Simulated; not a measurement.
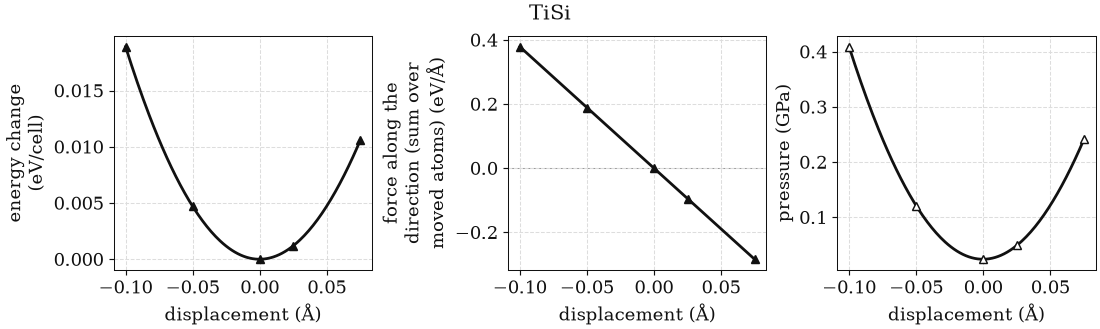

Plotted: energy change, force along the direction (sum over moved atoms) and pressure against displacement for TiSi, space group Cmmm (No. 65).

The given structure:
```xyz
2
Lattice="1.8027 -2.0663 0.0000 1.8027 2.0663 0.0000 0.0000 0.0000 3.7927" Properties=species:S:1:pos:R:3 pbc="T T T"
Ti    1.8027    0.0000    0.0000
Si    0.0000    0.0000    1.8964
```

Calculation: all atoms of one element of a crystal moved along a line, all else fixed, by plane-wave density functional theory with PAW datasets, free energies less that of the undisturbed cell, pressure positive in compression; scalar-relativistic. Level: PBEsol, no spin polarisation.

```csv
setting,value
wave cutoff,420 eV
k mesh,22×22×16
occupations,Gaussian
smearing width,0.15 eV
k shift,"(0, 0, 0) (mesh steps)"
start,relaxed
moved element,Si
direction,"(0.7071, -0.7071, 0) (Cartesian unit vector)"
```

> Is the starting structure at a minimum along this coordinate?

Yes: the energy rises on both sides of the starting structure, which is therefore a minimum along this path.

> Read off the course of the force along the direction (sum over moved atoms).

It falls from 0.3787 eV/Å at displacement −0.100 Å to −0.2839 eV/Å at 0.075 Å, and changes sign near 0.000 Å.

> Read off the course of the pressure.

It goes from 0.409 GPa at displacement −0.100 Å to 0.241 GPa at 0.075 Å, not monotonically, with a low of 0.024 GPa at 0.000 Å.

Cost: 5 of the runs behind this (PBEsol single point; inputs of 2 atoms) took 24 to 88 s of wall time each (median 59 s), on one thread of AMD EPYC 7R43 (Zen 3). Launch command: `dft run input.yaml --threads 1 --pin off --max-ram 2560MiB --backend cpu --events-out ev --progress --plain --runs-dir out`. The hosts were shared, and the program was a development build.
